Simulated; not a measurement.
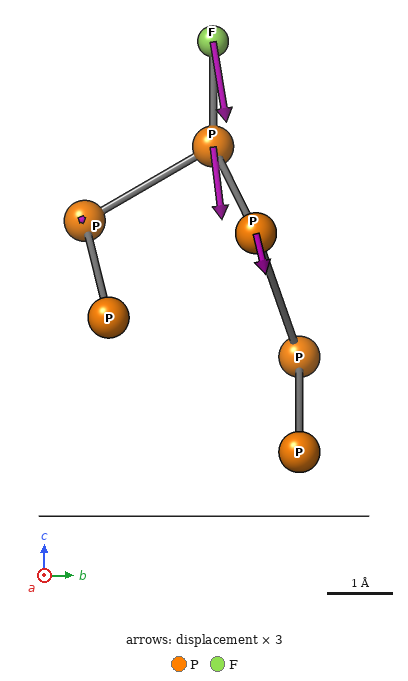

A constrained relaxation of a slab of composition P$_{6}$F (cut from the Cmce phase). The starting structure is drawn; purple arrows show the displacements, 3 times their true length.

A ball-and-stick model of the 2 × 1 repeat of the cell, outlined in the plane, without the vacuum, seen along the a axis.

Case: F put at a top P site. The slab is the (0 0 1) face of P with F on it. 3 atoms are held fixed.

All numbers below come from DFT PBEsol, scalar-relativistic, plane waves, PAW. Settings: plane-wave cutoff 420 eV; k-point mesh 9 × 6 × 1; occupations gaussian; smearing width 0.1 eV; no spin polarisation; dipole correction; atoms relaxed in a fixed cell; force threshold 0.03 eV/Å; at most 70 steps.

> Describe the change and its energy.

The atom that moves furthest is the F atom (0.43 Å at 9° to the normal (−c side)). By element the largest moves are F 0.43 Å, P 0.39 Å. The lattice vectors keep their values. Some distances before and after: P–P 2.630 → 2.454 Å, P–P 2.245 → 2.147 Å, P–P 2.317 → 2.223 Å, P–P 2.479 → 2.419 Å. Bond angles that change, for instance: P–P–P 154.4° → 170.4°, P–P–F 120.1° → 110.7°, P–P–P 87.5° → 96.2°. The energy falls by 0.245 eV per cell of the calculation in 8 geometry steps. The largest force component left free by the constraints goes from 0.44 to 0.0052 eV/Å. The run took 82 s on 2 threads of Intel(R) Xeon(R) 6975P-C (Granite Rapids), on a shared host, peak memory 0.72 GiB.

Limits of the set-up: the cell has an odd number of electrons but was run without spin polarisation; the periodic images lie only 3.3 Å apart, so the values are limited by the cell's size.
